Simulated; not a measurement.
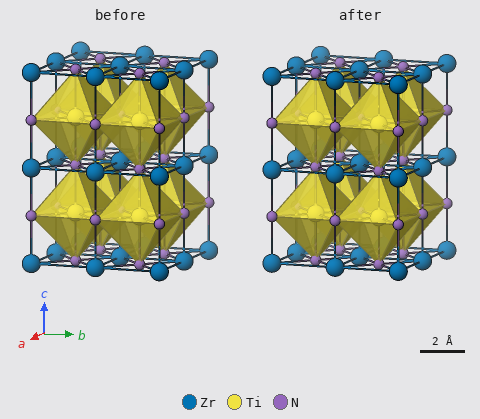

The structure of solid ZrTiN2 (set up in P4/mmm) before (left) and after (right) a relaxation, at one scale.

Style: polyhedral. Shown: the cell of the calculation, repeated 2 × 2 × 2 with one cell outlined, slightly off an axis.

The run lets cell and atoms move.

Computed with Kohn-Sham DFT of a periodic cell, LDA, DFT+U, built-in PAW.

The input:
```yaml
crystal:
  lattice:
    - [3.158743, 0.0, 0.0]
    - [0.0, 3.158743, 0.0]
    - [0.0, 0.0, 4.459663]
  atoms:
    - { symbol: Zr, position: [0.0, 0.0, 0.0] }
    - { symbol: Ti, position: [0.5, 0.5, 0.5] }
    - { symbol: "N", position: [0.5, 0.5, 0.0] }
    - { symbol: "N", position: [0.0, 0.0, 0.5] }
hamiltonian:
  xc: lda
  pseudopotentials: { kind: paw }
  hubbard:
    sites:
      - { species: Ti, l: d, u_eff: 2.0 }
      - { species: Zr, l: d, u_eff: 2.0 }
kpoints:
  mp_grid: { grid: [6, 6, 5] }
scf:
  occupations: { method: fermi_dirac, width: 0.05 }
output:
  forces: true
  stress: true
  eigenvalues: true
relax:
  f_tol: 0.01
  max_steps: 40
  cell: { stress_tol: 0.05 }
```

Run as
```bash
dft run input.yaml --threads 2 --pin off --max-ram 5632MiB --backend cpu --events-out ev --progress --plain --runs-dir out
```

### Summarise the run.

Over 5 accepted moves (7 points after the start) the energy falls by 97.8 meV per cell of the calculation. All forces vanish by symmetry, so only the cell relaxes. The pressure goes from −13.05 to 0.00 GPa. At 2 points the geometry stayed and the basis and grid were re-selected for the new cell (energy shift of 6.1 meV per cell of the calculation at most each time). No atom moves by more than 0.005 Å relative to the cell. The drawn cell changes as follows: a = b 3.159 → 3.114 Å (−1.4 %), c 4.460 → 4.360 Å (−2.2 %); the volume changes by −5.0 %. Some distances before and after: Ti–Zr 3.156 → 3.099 Å, N–Zr 2.230 → 2.180 Å, N–Ti 2.230 → 2.180 Å, Zr–Zr 3.159 → 3.114 Å. The space group stays P4/mmm (No. 123).

The LDA+U cell relaxation behind this (4 atoms in its input) took 11 s of wall time on 2 threads of Arm Neoverse V2, with a peak memory of 0.38 GiB. The host was shared, so the time is rough. The program was a development build.
